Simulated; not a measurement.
# Single-point calculation of SnSe2 (part 2 of 2)

Continued. System: SnSe2 (slab, 12 atoms in the cell). Method: DFT PBE+D3(BJ), scalar-relativistic, plane waves, PAW, no spin polarisation; cutoff 420 eV, 3×3×1 k-mesh, Gaussian smearing of 0.05 eV. The structure derives from an entry of the Crystallography Open Database. It belongs to a series of runs on one base structure; here: the slab at its places in the relaxed adsorbed structure.

Geometry of the input (Å; fractional positions):
```
7.6781  0.0000  0.0000
-3.8390  6.6494  0.0000
0.0000  0.0000  21.1880
Se 0.3333  0.1667  0.3776
Se 0.3333  0.6667  0.3776
Se 0.8333  0.1667  0.3776
Se 0.8333  0.6667  0.3776
Sn -0.0003  -0.0002  0.4529
Sn 0.0003  0.4999  0.4537
Sn 0.4984  -0.0036  0.4521
Sn 0.4998  0.4998  0.4530
Se 0.1672  0.3321  0.5281
Se 0.1684  0.8354  0.5282
Se 0.6641  0.3283  0.5280
Se 0.6659  0.8333  0.5279
```

Output, continued
```
  k-point 1: bands = ["-48.6873", "-48.6867", "-48.6843", "-48.6842", "-48.6749", "-48.6746", "-48.6731", "-48.6729", "-48.6631", "-48.6587", "-48.6571", "-48.6565", "-48.6528", "-48.6528", "-48.6503", "-48.6489", "-48.6476", "-48.6470", "-48.6460", "-48.6455", "-48.6377", "-48.6373", "-48.6371", "-48.6368", "-48.6366", "-48.6356", "-48.6352", "-48.6349", "-48.6281", "-48.6265", "-48.6172", "-48.6109", "-48.6102", "-48.6097", "-48.6086", "-48.6083", "-48.6063", "-48.5998", "-48.5986", "-48.5965", "-23.1747", "-23.1729", "-23.1699", "-23.1490", "-23.1310", "-23.1289", "-23.1255", "-23.1176", "-23.1134", "-23.1118", "-23.1074", "-23.1007", "-23.0970", "-23.0946", "-23.0881", "-23.0842", "-23.0828", "-23.0791", "-23.0774", "-23.0692", "-15.1961", "-14.5246", "-14.0335", "-14.0292", "-13.9733", "-13.6405", "-13.5341", "-13.5201", "-8.8336", "-8.8172", "-8.3676", "-7.7005", "-5.9991", "-5.9921", "-5.7438", "-4.9979", "-4.9926", "-4.3932", "-4.3674", "-4.2297", "-4.1418", "-3.8847", "-3.2321", "-3.1111", "-3.0136", "-3.0064", "-2.9303", "-2.7186", "-2.5401", "-2.5260", "-2.2059", "-2.0021", "-0.6916", "-0.3479", "-0.3137", "0.2350", "1.8558", "2.1832", "2.9266", "2.9362", "2.9604", "3.1456", "3.2769", "3.3015", "3.4143", "3.7026", "3.8373", "3.8614", "3.8678", "4.1581", "4.3208"]
  k-point 2: bands = ["-48.6873", "-48.6867", "-48.6843", "-48.6842", "-48.6749", "-48.6746", "-48.6731", "-48.6729", "-48.6631", "-48.6587", "-48.6571", "-48.6565", "-48.6528", "-48.6528", "-48.6503", "-48.6489", "-48.6476", "-48.6470", "-48.6460", "-48.6455", "-48.6377", "-48.6372", "-48.6370", "-48.6368", "-48.6367", "-48.6356", "-48.6352", "-48.6349", "-48.6281", "-48.6265", "-48.6172", "-48.6109", "-48.6102", "-48.6097", "-48.6086", "-48.6083", "-48.6063", "-48.5998", "-48.5986", "-48.5965", "-23.1743", "-23.1724", "-23.1709", "-23.1493", "-23.1307", "-23.1280", "-23.1259", "-23.1180", "-23.1131", "-23.1110", "-23.1084", "-23.1015", "-23.0971", "-23.0935", "-23.0886", "-23.0850", "-23.0830", "-23.0798", "-23.0750", "-23.0699", "-15.1962", "-14.5241", "-14.0339", "-14.0319", "-13.9731", "-13.6421", "-13.5300", "-13.5190", "-8.8400", "-8.8227", "-8.3598", "-7.6991", "-6.0001", "-5.9929", "-5.7435", "-4.9994", "-4.9921", "-4.3859", "-4.3692", "-4.2220", "-4.1369", "-3.8892", "-3.2307", "-3.1175", "-3.0148", "-3.0035", "-2.9285", "-2.7224", "-2.5361", "-2.5220", "-2.2094", "-2.0043", "-0.6966", "-0.3441", "-0.3206", "0.2302", "1.8547", "2.1776", "2.9171", "2.9295", "2.9500", "3.1550", "3.2943", "3.3163", "3.4087", "3.7078", "3.8372", "3.8604", "3.8664", "4.1559", "4.3192"]
  k-point 4: bands = ["-48.6873", "-48.6867", "-48.6843", "-48.6842", "-48.6749", "-48.6746", "-48.6731", "-48.6729", "-48.6631", "-48.6587", "-48.6571", "-48.6565", "-48.6528", "-48.6528", "-48.6503", "-48.6489", "-48.6476", "-48.6470", "-48.6460", "-48.6455", "-48.6377", "-48.6372", "-48.6370", "-48.6368", "-48.6367", "-48.6356", "-48.6352", "-48.6349", "-48.6281", "-48.6265", "-48.6172", "-48.6109", "-48.6102", "-48.6097", "-48.6086", "-48.6083", "-48.6063", "-48.5998", "-48.5986", "-48.5965", "-23.1742", "-23.1723", "-23.1712", "-23.1494", "-23.1305", "-23.1273", "-23.1265", "-23.1181", "-23.1130", "-23.1101", "-23.1092", "-23.1017", "-23.0973", "-23.0931", "-23.0883", "-23.0858", "-23.0830", "-23.0798", "-23.0737", "-23.0706", "-15.1962", "-14.5243", "-14.0369", "-14.0295", "-13.9730", "-13.6437", "-13.5268", "-13.5195", "-8.8369", "-8.8306", "-8.3567", "-7.6985", "-5.9979", "-5.9958", "-5.7434", "-4.9987", "-4.9933", "-4.3823", "-4.3726", "-4.2175", "-4.1346", "-3.8908", "-3.2298", "-3.1204", "-3.0097", "-3.0069", "-2.9287", "-2.7235", "-2.5306", "-2.5245", "-2.2099", "-2.0062", "-0.6992", "-0.3352", "-0.3305", "0.2283", "1.8546", "2.1754", "2.9150", "2.9283", "2.9420", "3.1587", "3.3048", "3.3185", "3.4077", "3.7085", "3.8397", "3.8557", "3.8675", "4.1553", "4.3194"]
```

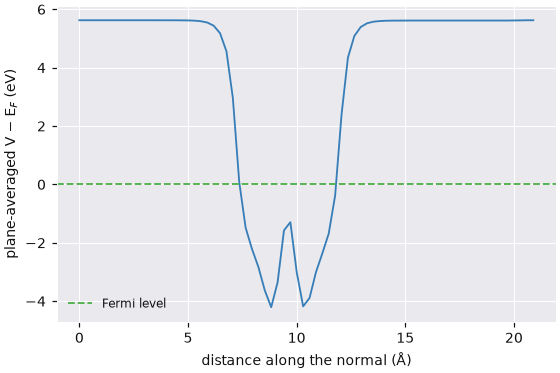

**Figure 1.** Plane average of the electrostatic potential energy of an electron across the cell, from the Fermi level. The vacuum level lies 5.62 eV above the Fermi level.

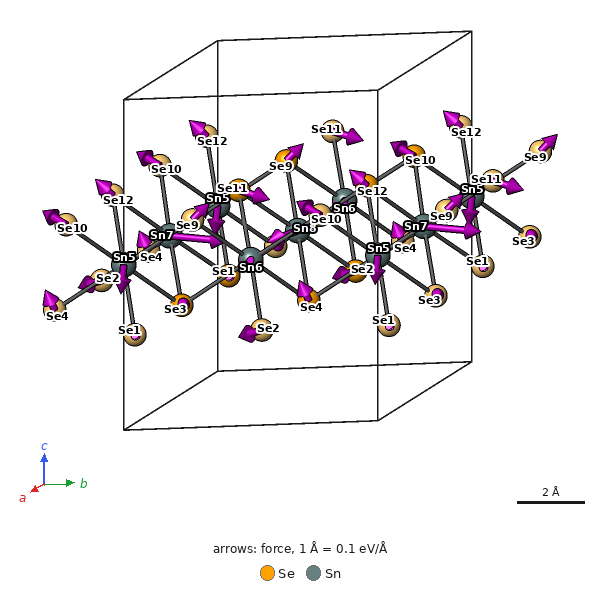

**Figure 2.** Forces on the atoms as pink arrows (ball-and-stick view of the cell of the calculation, with the vacuum cut short, seen slightly off an axis; neighbours outside the cell are drawn fainter; atoms are numbered from 1 in the order of the input). The largest act on Sn7 (0.18 eV/Å); Sn8 (0.12 eV/Å); Sn6 (0.11 eV/Å); Se11 (0.11 eV/Å), among others. The geometry is not a stationary point of this energy.

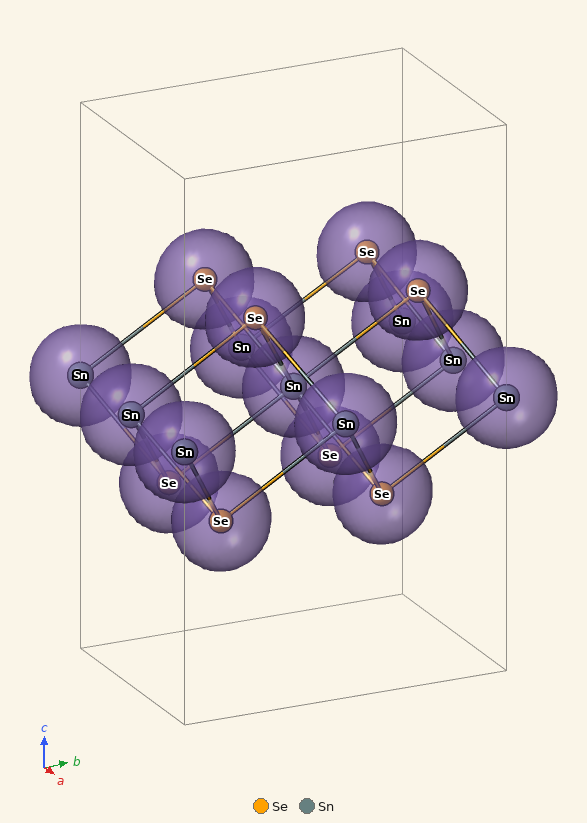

**Figure 3.** Isosurface of the valence charge density (pseudo) at 0.8 e/Å³ (purple), seen slightly off an axis. Sticks mark near contacts. At this value the density breaks into separate islands; it holds about 70 % of the electrons treated as valence (semicore included). It is pinched off along the Sn–Se (2.70 Å) and Sn–Se (2.74 Å) contacts. On the grid the lowest density along these lines, outside the cores, is 0.39 e/Å³ (Sn–Se, 2.70 Å) and 0.37 e/Å³ (Sn–Se, 2.74 Å). The fields are those of the smooth PAW valence density.

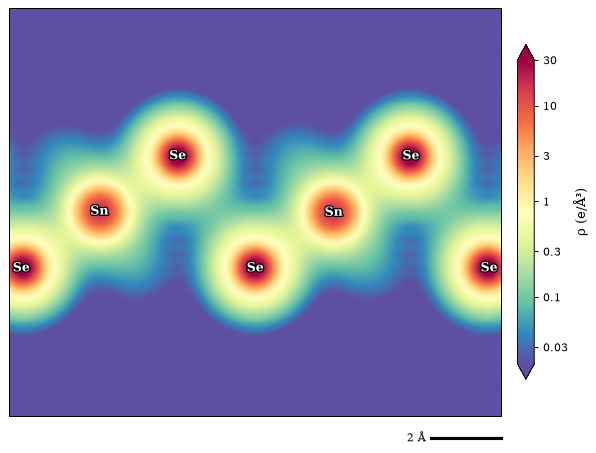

**Figure 4.** Valence electron density on the (110) plane of the calculation cell, a cut from vacuum to vacuum. Sn–Se (2.73 Å): the density is about 0.38 e/Å³ at the midpoint. Sn–Se (2.74 Å): ρ at the midpoint is about 0.38 e/Å³. The density dies away to nearly zero in the vacuum.

Results in brief

| quantity | value |
| --- | --- |
| outcome | converged |
| electrons treated | 184 |
| free energy | −67856.4850 eV |
| vacuum level above the Fermi level, top face | 5.62 eV |
| vacuum level above the Fermi level, bottom face | 5.63 eV |
| Fermi energy | −1.622 eV |
| gap on the k-point mesh | 0.76 eV |
| vacuum level above the Fermi level (upper face) | 5.62 eV |
| largest force (length of the vector) | 0.184 eV/Å |
| hardware | 4 threads of Intel Xeon (Granite Rapids), 32 GiB of memory available, shared host |
| wall time | 12 s (CPU time 46 s) |
| peak memory | 2.5 GiB |
